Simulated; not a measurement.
This input was run:

```
crystal:
  lattice:
    - [3.6103769529, 0.0, 0.0]
    - [0.0, 5.2028471148, 0.0]
    - [0.0, 0.0, 37.8628839904]
  atoms:
    - { symbol: S, position: [0.25, 0.6326481805, 0.4220561947] }
    - { symbol: S, position: [0.25, 0.223573058, 0.4221135744] }
    - { symbol: Zr, position: [0.75, 0.4283282083, 0.463519335] }
    - { symbol: S, position: [0.75, 0.9283398397, 0.487023725] }
    - { symbol: S, position: [0.25, 0.4284088863, 0.512976275] }
    - { symbol: Zr, position: [0.25, 0.9284205177, 0.536480665] }
    - { symbol: S, position: [0.75, 0.133175668, 0.5778864256] }
    - { symbol: S, position: [0.75, 0.7241005455, 0.5779438053] }
  periodic: [true, true, false]
basis:
  ecutwfc: 420
kpoints:
  mp_grid: { grid: [8, 6, 1] }
  band_path:
    path:
      - [0, 0, 0]
      - [0.5, 0, 0]
      - [0.5, 0.5, 0]
      - [0, 0.5, 0]
      - [0, 0, 0]
      - [0.5, 0.5, 0]
    npoints: 8
hamiltonian:
  xc: pbe
  dispersion: d3bj
scf:
  occupations: { method: gaussian, width: 0.02 }
output:
  forces: true
  stress: true
  eigenvalues: true
relax:
  adjacent_minimum: "off"
  f_tol: 0.01
  max_steps: 40
```

Command:
```bash
dft run input.yaml --threads 2 --pin off --max-ram 5120MiB --backend cpu --events-out ev --progress --plain --runs-dir out
```

What does the potential across the slab give for the band edges against vacuum?

From the vacuum level at the right face the ionisation potential is 5.99 eV and the electron affinity 4.86 eV; the left face gives the same. The slab's gap, their difference before rounding, is 1.13 eV. The two vacuum levels agree, so the slab has no net dipole along its normal. The outermost atoms are 5.9 Å apart, which leaves 32.0 Å of vacuum in a cell 37.9 Å high.

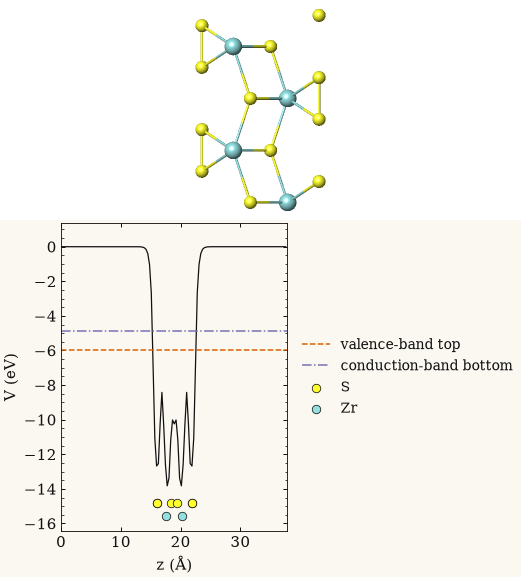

Plane-averaged electrostatic potential energy of an electron across the slab; circles at the bottom mark the heights of the atoms (positions after relaxation). The structure is drawn too.

Timing: the PBE+D3(BJ) relaxation behind this (8 atoms in its input) took 3.4 min (wall time) on 2 threads of Arm Neoverse N1, with a peak memory of 1.1 GiB. The host was shared, and the program was a development build.
